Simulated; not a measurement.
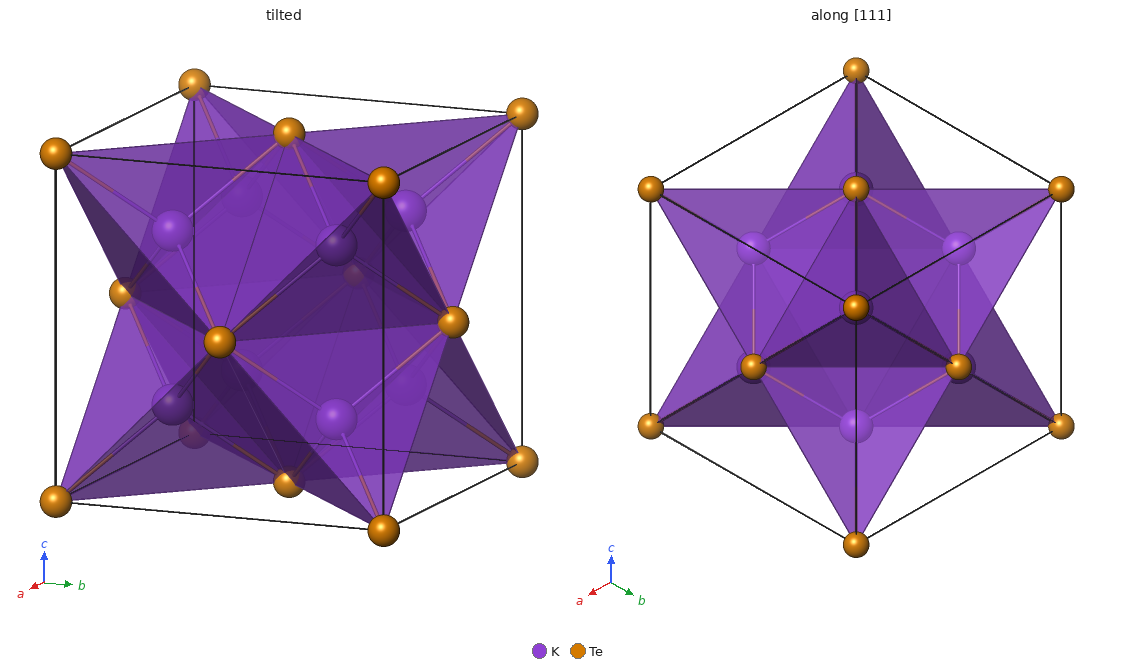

The image is a polyhedral drawing of a crystal, viewed slightly off an axis and along [111]. Lines trace the edges of the conventional unit cell.

Notes on the structure:

- The structure is one of K$_{2}$Te.
- The structure has Fm-3m (No. 225) symmetry and a face-centred cubic lattice.
- Type of structure: antifluorite.
- Atoms per cell: 12 (8 K, 4 Te).
- The polyhedra are KTe4 tetrahedra; they share corners and edges.
- Each K has four Te in a tetrahedral arrangement. The neighbours of Te are eight K in a cubic arrangement.
- The bonds build a three-dimensional framework.

Provenance: a structure listed in the Materials Project. Earlier steps of the study may have refined or changed the cell and positions. It went into a calculation with the program.

Run time: the PBE single point behind this (3 atoms in its input) took 1.6 s of wall time on one thread of Arm Neoverse V2. The host was shared, so the time is rough. The program was a development build.
